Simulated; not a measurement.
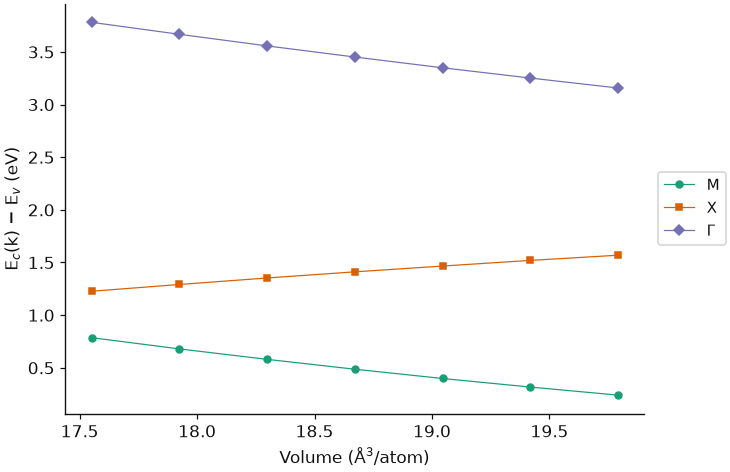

Lowest conduction level at each named k point, counted from the valence-band top at M.

System: PtS, space group P4_2/mmc (No. 131), 4 atoms in the cell. The cell is scaled at fixed shape and fractional positions. At 18.67 Å³/atom, a = 3.494 Å, c = 6.116 Å (tetragonal axes). Method: PBE, all-electron LAPW, no spin polarisation, no spin-orbit coupling, 8×8×5 k mesh, Fermi-Dirac smearing of 0.05 eV.

How does each level move from 17.55 Å³/atom to 19.79 Å³/atom?

Answer. M falls by 0.55 eV, X rises by 0.34 eV and Γ falls by 0.62 eV.

What are the deformation potentials dE/d ln V?

Answer. Straight lines against ln V have slopes of −4.5 eV at M, +2.9 eV at X and −5.2 eV at Γ.

Which of these conduction levels is lowest, and does that change?

Answer. The lowest is the one at M, over the whole range, so among these points the gap stays direct.

The values:
```
       volume  M (eV)  X (eV)  Γ (eV)  pressure (GPa)
17.55 Å³/atom    0.79    1.23    3.78            13.7
17.93 Å³/atom    0.68    1.29    3.67             9.5
18.30 Å³/atom    0.58    1.35    3.56             5.9
18.67 Å³/atom    0.49    1.41    3.45             2.6
19.05 Å³/atom    0.40    1.47    3.35            −0.3
19.42 Å³/atom    0.32    1.52    3.25            −2.8
19.79 Å³/atom    0.24    1.57    3.16            −5.1
```

Spin-orbit coupling is left out, which matters for Pt. LDA, GGA and most meta-GGA functionals understate gaps. The cell comes from a database of computed structures, and whether it is the stable form of this composition wasn't checked. A mesh with an odd division misses points of the zone boundary, where a smaller gap can lie.

Run times: 7 timed runs behind this (PBE single point; inputs of 4 atoms) took 29 to 33 s of wall time each (median 30 s), on 2 threads of Arm Neoverse V2. Launch command: `dft run input.yaml --threads 2 --pin off --max-ram 6144MiB --backend cpu --events-out ev --progress --plain --runs-dir out`. The hosts were shared, and the program was a development build.
